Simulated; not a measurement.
## Ga12P12H2CCl2: single-point calculation (part 2 of 2)

The same run, continued: Ga12P12H2CCl2 (slab, 29 atoms in the cell); DFT PBE+D3(BJ), scalar-relativistic, plane waves, PAW, no spin polarisation; cutoff 420 eV, 3×3×1 k-mesh, Gaussian smearing of 0.05 eV. The structure derives from an entry of the Crystallography Open Database. It belongs to a series of runs on one base structure; here: the whole at its places in the relaxed adsorbed structure.

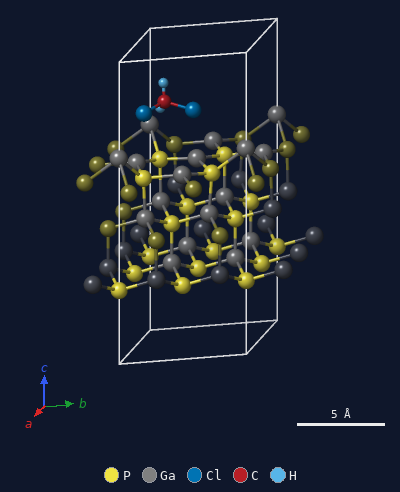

**Figure 1.** The structure as given in the input (ball-and-stick view of the cell of the calculation, with the vacuum cut short, seen slightly off an axis; neighbours outside the cell are drawn fainter). An atom can appear more than once, as a periodic image.

### Output, continued
```
  k-point 0: bands = ["-19.3674", "-17.5719", "-15.6500", "-15.6006", "-15.5904", "-15.5831", "-15.5265", "-15.5229", "-15.5116", "-15.5062", "-15.4908", "-15.4896", "-15.4682", "-15.4640", "-15.4547", "-15.4447", "-15.3908", "-14.8395", "-14.8388", "-14.8293", "-14.7914", "-14.7481", "-14.7421", "-14.7411", "-14.7265", "-14.7251", "-14.7047", "-14.7029", "-14.6970", "-14.6890", "-14.6849", "-14.6574", "-14.6447", "-14.6394", "-14.6284", "-14.6238", "-14.6111", "-14.4135", "-14.4124", "-14.3690", "-14.3657", "-14.3315", "-13.9435", "-13.9231", "-13.9218", "-13.9214", "-13.8716", "-13.8695", "-13.8673", "-13.8356", "-13.8353", "-13.8174", "-13.8156", "-13.8144", "-13.7801", "-13.7786", "-13.7764", "-13.7630", "-13.7625", "-13.7398", "-13.7379", "-13.7366", "-13.1840", "-12.5407", "-11.6144", "-10.7316", "-10.7294", "-10.6836", "-10.2827", "-10.1255", "-10.1158", "-10.0664", "-8.8018", "-8.7306", "-8.7080", "-8.7000", "-8.1524", "-7.9017", "-7.2833", "-7.2675", "-6.7426", "-6.6312", "-6.5825", "-6.5588", "-5.7732", "-5.6667", "-5.6663", "-5.6253", "-4.8651", "-4.8273", "-4.2761", "-4.2606", "-3.5277", "-3.1856", "-3.0472", "-3.0342", "-2.8920", "-2.7720", "-2.7575", "-2.5077", "-2.3877", "-2.3645", "-2.1246", "-2.0189", "-2.0108", "-1.3812", "-1.3583", "-1.3365", "-0.8724", "-0.8716", "-0.8681", "-0.7178", "-0.7161", "-0.2537", "-0.1672", "-0.1466", "0.0425", "0.4825", "0.4826", "0.6607", "0.7730", "0.8929", "1.0897", "1.1400", "1.5177", "1.5893", "1.8726", "2.0668", "2.1580", "2.3157", "2.5831", "2.6738", "2.6880", "2.7363", "2.7954", "3.0082", "3.0681", "3.4835", "3.5879", "3.6678", "3.8679", "3.8958", "4.0065", "4.3087", "4.3276", "4.3709", "4.4034"]
  k-point 1: bands = ["-19.3662", "-17.5752", "-15.6393", "-15.6107", "-15.5882", "-15.5680", "-15.5318", "-15.5224", "-15.5144", "-15.5026", "-15.4927", "-15.4872", "-15.4755", "-15.4650", "-15.4551", "-15.4431", "-15.3980", "-14.8330", "-14.8307", "-14.8255", "-14.7849", "-14.7555", "-14.7424", "-14.7391", "-14.7280", "-14.7221", "-14.7071", "-14.7061", "-14.6968", "-14.6914", "-14.6883", "-14.6538", "-14.6461", "-14.6360", "-14.6323", "-14.6296", "-14.6188", "-14.4137", "-14.4127", "-14.3689", "-14.3657", "-14.3314", "-13.9338", "-13.9213", "-13.9152", "-13.9139", "-13.8730", "-13.8701", "-13.8661", "-13.8480", "-13.8293", "-13.8213", "-13.8189", "-13.8177", "-13.7759", "-13.7746", "-13.7711", "-13.7664", "-13.7590", "-13.7472", "-13.7455", "-13.7433", "-13.1771", "-12.2462", "-11.4312", "-11.3207", "-10.8067", "-10.7730", "-10.5857", "-10.1134", "-10.0870", "-9.9927", "-9.2411", "-8.7971", "-8.7247", "-8.7059", "-8.1190", "-7.9200", "-7.0060", "-6.7628", "-6.3822", "-6.3540", "-6.2375", "-5.7424", "-5.5698", "-5.3257", "-5.3113", "-4.8593", "-4.8019", "-4.4752", "-4.3372", "-4.2713", "-3.9464", "-3.8978", "-3.6919", "-3.3593", "-3.1948", "-3.1570", "-2.9787", "-2.8797", "-2.7823", "-2.6075", "-2.5572", "-2.1976", "-2.1875", "-2.0956", "-1.8844", "-1.7527", "-1.7273", "-1.6446", "-1.3315", "-1.1185", "-0.9274", "-0.5994", "-0.1138", "0.0022", "0.0258", "0.0598", "0.0825", "1.0555", "1.2455", "1.4956", "1.7220", "1.7791", "1.9520", "2.3045", "2.4706", "2.6743", "2.7830", "2.8551", "2.9567", "3.1487", "3.2320", "3.2541", "3.4433", "3.7356", "3.8442", "4.0561", "4.1158", "4.1435", "4.1890", "4.2571", "4.3210", "4.4066", "4.4312", "4.6633", "4.7682"]
  k-point 2: bands = ["-19.3672", "-17.5720", "-15.6421", "-15.5987", "-15.5983", "-15.5703", "-15.5256", "-15.5236", "-15.5104", "-15.5066", "-15.4935", "-15.4909", "-15.4715", "-15.4658", "-15.4504", "-15.4470", "-15.3991", "-14.8335", "-14.8307", "-14.8253", "-14.7847", "-14.7544", "-14.7416", "-14.7396", "-14.7279", "-14.7233", "-14.7085", "-14.7069", "-14.6953", "-14.6919", "-14.6877", "-14.6520", "-14.6418", "-14.6413", "-14.6360", "-14.6275", "-14.6175", "-14.4138", "-14.4125", "-14.3688", "-14.3656", "-14.3314", "-13.9336", "-13.9218", "-13.9145", "-13.9143", "-13.8720", "-13.8714", "-13.8658", "-13.8481", "-13.8288", "-13.8208", "-13.8197", "-13.8177", "-13.7758", "-13.7736", "-13.7722", "-13.7671", "-13.7583", "-13.7469", "-13.7448", "-13.7443", "-13.1862", "-12.2450", "-11.4399", "-11.3123", "-10.8089", "-10.7675", "-10.5844", "-10.1049", "-10.0972", "-9.9933", "-9.2409", "-8.7984", "-8.7196", "-8.7107", "-8.1377", "-7.8963", "-7.0366", "-6.7402", "-6.3609", "-6.3497", "-6.2499", "-5.7226", "-5.5814", "-5.3277", "-5.3040", "-4.8669", "-4.8240", "-4.4957", "-4.2958", "-4.2755", "-3.9168", "-3.9053", "-3.6840", "-3.3179", "-3.1834", "-3.1637", "-2.9602", "-2.9055", "-2.8014", "-2.6001", "-2.5511", "-2.2045", "-2.1891", "-2.1009", "-1.8954", "-1.7574", "-1.7354", "-1.6284", "-1.3400", "-1.1185", "-0.9586", "-0.5993", "-0.1133", "-0.0043", "0.0291", "0.0603", "0.0754", "1.0426", "1.2488", "1.4847", "1.6028", "1.7781", "1.9564", "2.2491", "2.4882", "2.6974", "2.7628", "2.9071", "2.9950", "3.1465", "3.1998", "3.2850", "3.4104", "3.7792", "3.8817", "4.0191", "4.0978", "4.1519", "4.1657", "4.2157", "4.2999", "4.4193", "4.4496", "4.5804", "4.7764"]
  k-point 4: bands = ["-19.3662", "-17.5752", "-15.6392", "-15.6109", "-15.5880", "-15.5681", "-15.5318", "-15.5223", "-15.5145", "-15.5026", "-15.4926", "-15.4873", "-15.4755", "-15.4650", "-15.4551", "-15.4431", "-15.3980", "-14.8330", "-14.8308", "-14.8255", "-14.7849", "-14.7555", "-14.7424", "-14.7391", "-14.7279", "-14.7221", "-14.7071", "-14.7061", "-14.6967", "-14.6914", "-14.6883", "-14.6537", "-14.6460", "-14.6361", "-14.6325", "-14.6295", "-14.6187", "-14.4136", "-14.4128", "-14.3689", "-14.3657", "-14.3314", "-13.9338", "-13.9213", "-13.9152", "-13.9139", "-13.8730", "-13.8702", "-13.8661", "-13.8480", "-13.8292", "-13.8213", "-13.8190", "-13.8177", "-13.7759", "-13.7746", "-13.7711", "-13.7665", "-13.7590", "-13.7472", "-13.7454", "-13.7434", "-13.1770", "-12.2460", "-11.4318", "-11.3202", "-10.8077", "-10.7723", "-10.5858", "-10.1125", "-10.0876", "-9.9927", "-9.2411", "-8.7971", "-8.7245", "-8.7060", "-8.1195", "-7.9203", "-7.0058", "-6.7622", "-6.3819", "-6.3543", "-6.2370", "-5.7402", "-5.5723", "-5.3257", "-5.3111", "-4.8589", "-4.8021", "-4.4753", "-4.3398", "-4.2692", "-3.9473", "-3.8963", "-3.6923", "-3.3574", "-3.1948", "-3.1577", "-2.9791", "-2.8808", "-2.7829", "-2.6068", "-2.5572", "-2.1975", "-2.1876", "-2.0950", "-1.8855", "-1.7526", "-1.7273", "-1.6437", "-1.3314", "-1.1185", "-0.9271", "-0.5994", "-0.1141", "0.0024", "0.0260", "0.0598", "0.0830", "1.0555", "1.2447", "1.4967", "1.7248", "1.7794", "1.9492", "2.3092", "2.4696", "2.6739", "2.7827", "2.8589", "2.9598", "3.1421", "3.2307", "3.2559", "3.4402", "3.7340", "3.8425", "4.0567", "4.1144", "4.1418", "4.1873", "4.2552", "4.3213", "4.4067", "4.4350", "4.6628", "4.7632"]
```

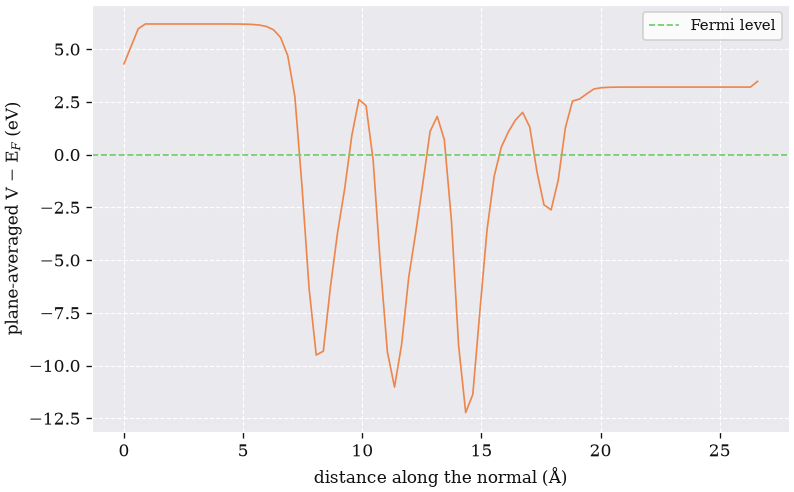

**Figure 2.** Plane average of the electrostatic potential energy of an electron across the cell, from the Fermi level. The vacuum level lies 3.20 eV above the Fermi level on the upper side and 6.20 eV on the lower.

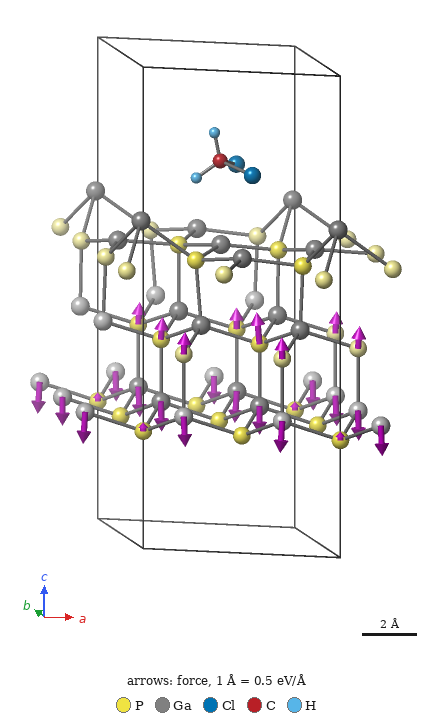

**Figure 3.** Forces on the atoms as pink arrows (ball-and-stick view of the cell of the calculation, with the vacuum cut short, seen slightly off an axis; neighbours outside the cell are drawn fainter); the smallest are left out. The largest act on P10 (0.61 eV/Å); Ga7 (0.60 eV/Å); Ga5, Ga6 (0.57 eV/Å); Ga8 (0.54 eV/Å), among others. Atoms are counted from 1 in the order of the input and aren't labelled in the picture. The geometry is not a stationary point of this energy.

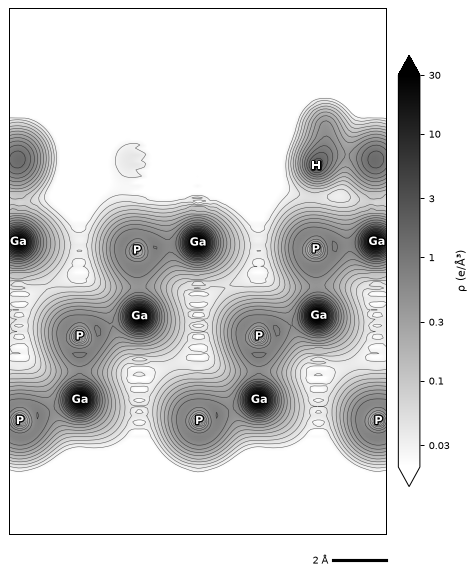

**Figure 4.** Valence charge density (pseudo) on the (110) plane of the calculation cell, a cut from vacuum to vacuum. The section cuts through P, Ga and H sites. Ga–P (2.30 Å): ρ is about 0.6 e/Å³ halfway. Ga–P (2.36 Å): ρ at the midpoint is about 0.54 e/Å³. Ga–P (2.45 Å): ρ is about 0.46 e/Å³ halfway. Ga–P (2.47 Å): ρ is about 0.43 e/Å³ halfway. The density dies away to nearly zero in the vacuum. The fields are those of the smooth PAW valence density.

The PBE+D3(BJ) single point behind this (29 atoms in its input) needed 64 s of wall time on 4 threads of Arm Neoverse V1, with a peak memory of 3.7 GiB. Launch command: `dft run input.yaml --threads 4 --pin off --max-ram 10240MiB --backend cpu --events-out ev --progress --plain --runs-dir out`. The host was shared, and the program was a development build.
